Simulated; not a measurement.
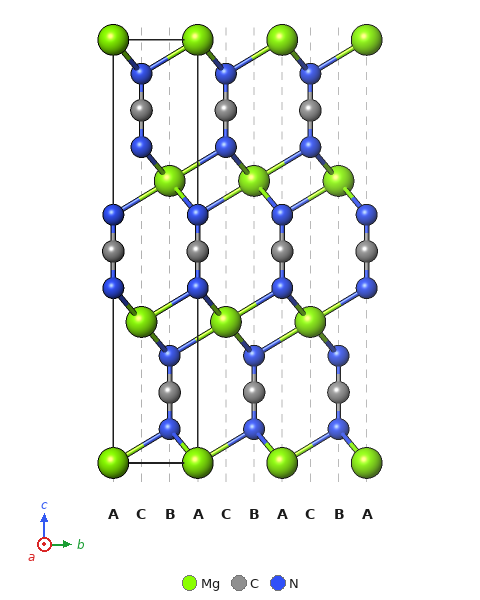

Projection along an edge of the hexagonal mesh, stacking direction c upwards. The dashed lines mark the three columns A (0, 0), B (1/3, 2/3) and C (2/3, 1/3). The sequence starts with the first layer at or above the cell's origin.

MgCN2. Coordinates: the input geometry of an electronic-structure calculation (not necessarily at equilibrium).

Give the sequence of layers in one repeat, with element and column.

Answer. Mg(A) – N(B) – C(B) – N(B) – Mg(C) – N(A) – C(A) – N(A) – Mg(B) – N(C) – C(C) – N(C) (twelve layers in 14.15 Å).

How are the N layers alone stacked?

Answer. N layers alone: BBAACC, a sequence in which some neighbouring layers lie directly above each other.

Which positions between or in the N layers do the other atoms fill?

Answer. C: three linear sites; Mg: three octahedral sites in each hexagonal cell.

The PBE single point behind this (4 atoms in its input) took 2.4 s of wall time on one thread (processor not recorded). The program was a development build.
